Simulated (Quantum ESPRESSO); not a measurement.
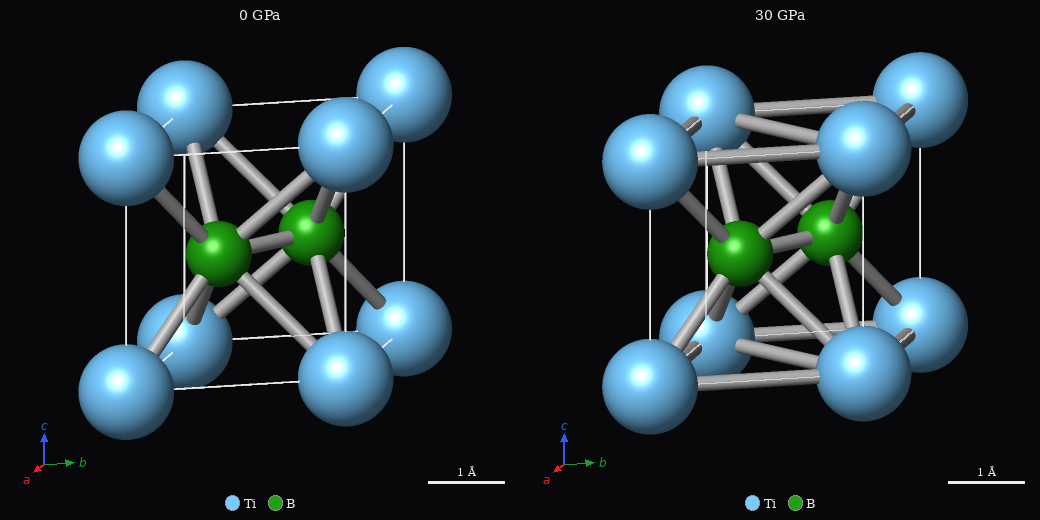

TiB₂, AlB₂ type, space group P6/mmm (No. 191), relaxed (cell and atoms) under a series of hydrostatic pressures; the conventional cell is drawn at the lowest and the highest, to one scale (sticks follow a distance rule). The start was a structure as deposited in the Crystallography Open Database.

Alike in all runs: Quantum ESPRESSO 7.5; functional PBEsol; potentials GBRV 1.5 PBEsol; cutoff 707 eV; k mesh 10 × 10 × 8 on the run's cell of 3 atoms; occupations fermi-dirac, width 0.05 eV; no spin polarisation; no spin-orbit coupling.

| pressure (GPa) | volume (Å³/atom) | a (Å) | c (Å) |
| --- | --- | --- | --- |
| 0.0 | 8.379 | 3.017 | 3.189 |
| 2.0 | ? | ? | ? |
| 5.0 | 8.226 | 3.001 | 3.165 |
| 10.0 | 8.086 | 2.986 | 3.142 |
| 20.0 | 7.837 | 2.958 | 3.102 |
| 30.0 | 7.619 | 2.934 | 3.066 |

> Fit a third-order Birch-Murnaghan equation to the rows given and use it to fill in the volume that is left out.

The fit gives V0 = 8.38 Å³/atom, B0 = 263 GPa and B0′ = 3.9, which puts the volume at 2.0 GPa at 8.32 Å³/atom. The run gave volume 8.316 Å³/atom; a 3.010 Å; c 3.179 Å.

> Which axis yields most up to 30 GPa?

The c axis: a −2.7 %, c −3.9 %, against −9.1 % in volume.

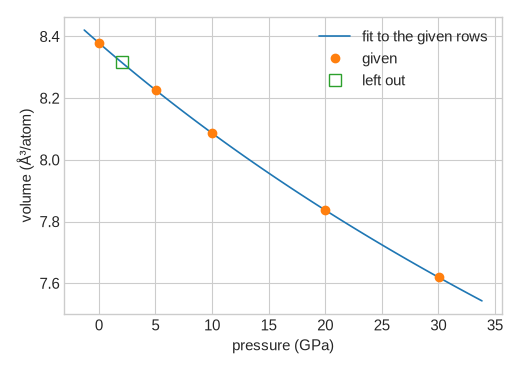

Volume against pressure, with the fit. The structure was kept in its own symmetry, so a change to another phase within this range wouldn't be seen.

Timing: 6 timed runs behind this (PBEsol cell relaxation; inputs of 3 atoms) needed 63 to 85 s of wall time each (median 71 s), on 2 MPI ranks of Intel Xeon Platinum 8259CL (Skylake/Cascade Lake). Launch command: `OMP_NUM_THREADS=1 mpirun -n 2 pw.x -nk 2 -in pw.in > pw.out`. The hosts were shared with other jobs, which can slow a run.
